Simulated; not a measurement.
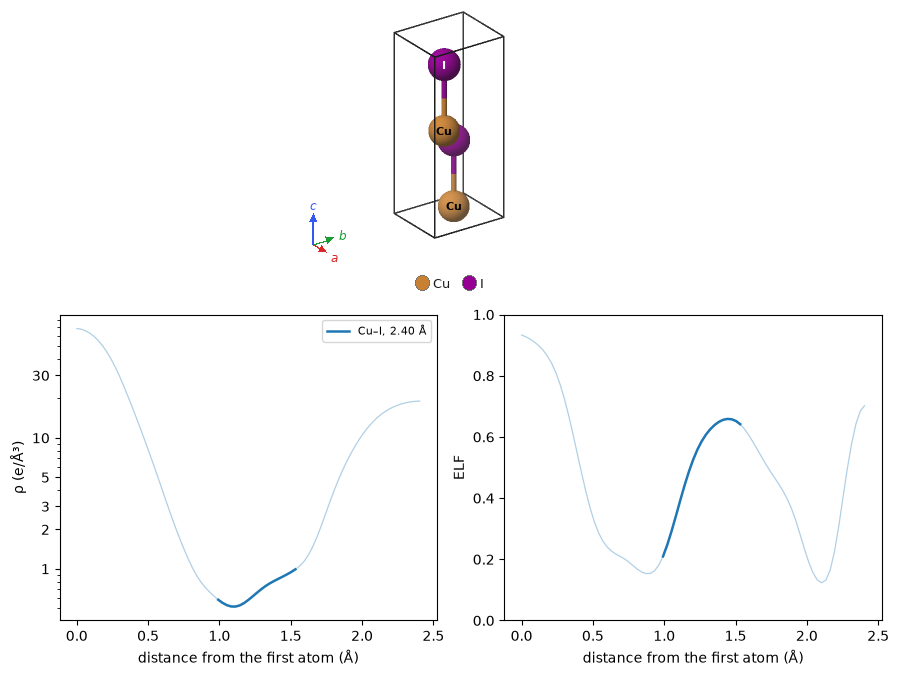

Figure. CuI. Valence pseudo-density and ELF along straight lines between neighbouring atoms. Thin, pale parts lie inside the atomic spheres. The structure is drawn too.

Space group P6₃mc; computed pressure about 15 GPa in this cell; computed without spin polarisation.

These are results of DFT, PBEsol, PAW with the program's default frozen-core files, scalar-relativistic; relaxation of cell and atoms, not measurements.

In a PAW calculation such maps are meaningful between the atoms, not at the nuclei.

**What can be read from the curves?**

Cu–I (2.40 Å): ρ is about 0.58 e/Å³ halfway; the ELF is about 0.50 at the midpoint.

Run time: the PBEsol relaxation behind this needed 38 s of wall time on one thread of Intel Xeon Platinum 8488C (Sapphire Rapids). Shared host; development build.
